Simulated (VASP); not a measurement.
System: TaN, space group P-6m2 (No. 187).

The given structure:
```xyz
2
Lattice="2.9417 0.0000 0.0000 -1.4708 2.5476 0.0000 0.0000 0.0000 2.8870" Properties=species:S:1:pos:R:3 pbc="T T T"
Ta    0.0000    0.0000    1.4435
N     1.4708    0.8492    0.0000
```

Method: plane-wave DFT, no spin polarisation; elastic constants in Voigt order on the axes of the given cell (VASP 6.6.1). Level: r2SCAN.

k mesh 7×7×7; occupations Gaussian; smearing width 0.05 eV; potentials VASP PAW PBE potentials, recommended; wave cutoff 600 eV; read at relaxed cell.

The cell shown is the relaxed one, at which the result was read.

Predict the linear compressibility under hydrostatic pressure as a function of direction in the xy, xz and yz planes.

The linear compressibility is 0.993, 0.993 and 0.803 1/TPa along x, y and z. Over all directions E runs from 604 to 800 GPa, a ratio of 1.32. E is 623 GPa along x, 623 GPa along y and 800 GPa along z, and 606 GPa along the body diagonal x + y + z. The Hill averages are K = 360 GPa and G = 263 GPa; K/G = 1.37.

Stiffness matrix C (GPa), Voigt order:
```json
{"": "xx", "xx": "690.8", "yy": "189.4", "zz": "157.3", "yz": "0.0", "xz": "0.0", "xy": "0.0"}
{"": "yy", "xx": "189.4", "yy": "690.8", "zz": "157.3", "yz": "0.0", "xz": "0.0", "xy": "0.0"}
{"": "zz", "xx": "157.3", "yy": "157.3", "zz": "856.4", "yz": "0.0", "xz": "0.0", "xy": "0.0"}
{"": "yz", "xx": "0.0", "yy": "0.0", "zz": "0.0", "yz": "247.4", "xz": "0.0", "xy": "0.0"}
{"": "xz", "xx": "0.0", "yy": "0.0", "zz": "0.0", "yz": "0.0", "xz": "247.4", "xy": "0.0"}
{"": "xy", "xx": "0.0", "yy": "0.0", "zz": "0.0", "yz": "0.0", "xz": "0.0", "xy": "250.7"}
```

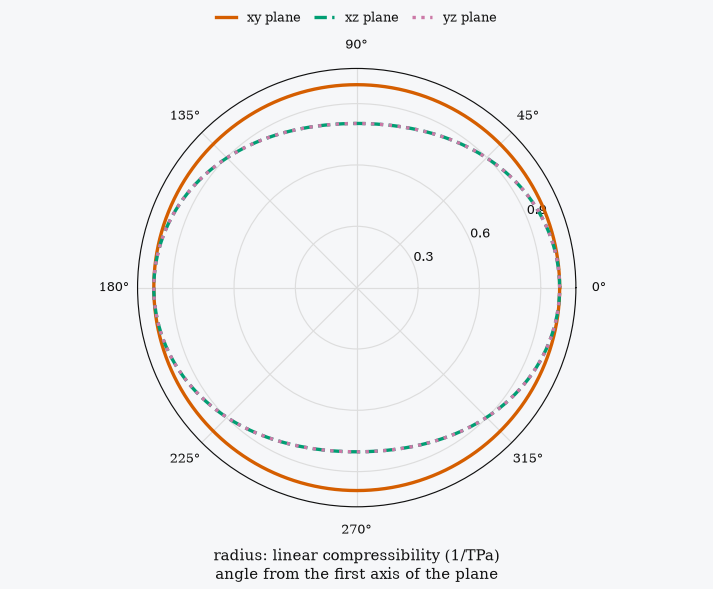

Cost: the r2SCAN elastic-constant run behind this (2 atoms in its input) took 20 min of wall time on one MPI rank of AMD EPYC 9R45 (Zen 5). Launch command: `mpirun -np 1 vasp_std > vasp.out`. The host was shared, so the time is rough.
